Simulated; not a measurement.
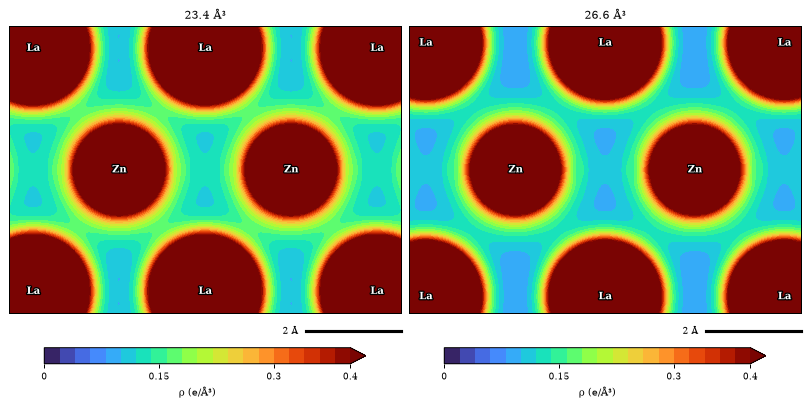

LaZn. The valence electron density of cells scaled evenly to different volumes (given per atom above each panel), on the (11̄0) plane of each (indices in the axes of the cell below), at one length scale and on one colour scale.

Computed without spin polarisation.

Computed with DFT PBE, scalar-relativistic, plane waves, PAW.

Core electrons are frozen (PAW), and the valence fields are smoothed inside the atomic spheres.

The largest cell:

```
La Zn
1.0
     3.76206    0.00000    0.00000
     0.00000    3.76206    0.00000
     0.00000    0.00000    3.76206
La Zn
1 1
Direct
  0.50000 0.50000 0.50000
  0.00000 0.00000 0.00000
```

| volume (Å³/atom) | La–Zn contact in the plane (Å) | ρ at its midpoint (e/Å³) | pressure (GPa) | 
| --- | --- | --- | --- |
| 23.43 | 3.122 | 0.168 | 7.8 | 
| 25.03 | 3.192 | ? | ? | 
| 26.62 | 3.258 | 0.136 | 0.0 | 

**What values belong in the row with question marks?**

Over the known rows ln ρ falls by 1.55 per Å of La–Zn distance (the line through the two), which gives 0.151 e/Å³ at 3.192 Å; the calculation gives 0.150 e/Å³. For the pressure, a straight line in volume between the neighbouring rows gives 3.9 GPa; the calculation gives 3.3, lower because pressure rises ever faster on compression.

Wall times with 2 atoms in the input: PBE single point (2 runs), 4.7 to 5.2 s each on one thread (processor not recorded); PBE cell relaxation, 20 s on one thread of Intel Xeon 6975P-C (Granite Rapids). This isn't a like-for-like benchmark. Some hosts were shared, so the times are rough. The program was a development build.
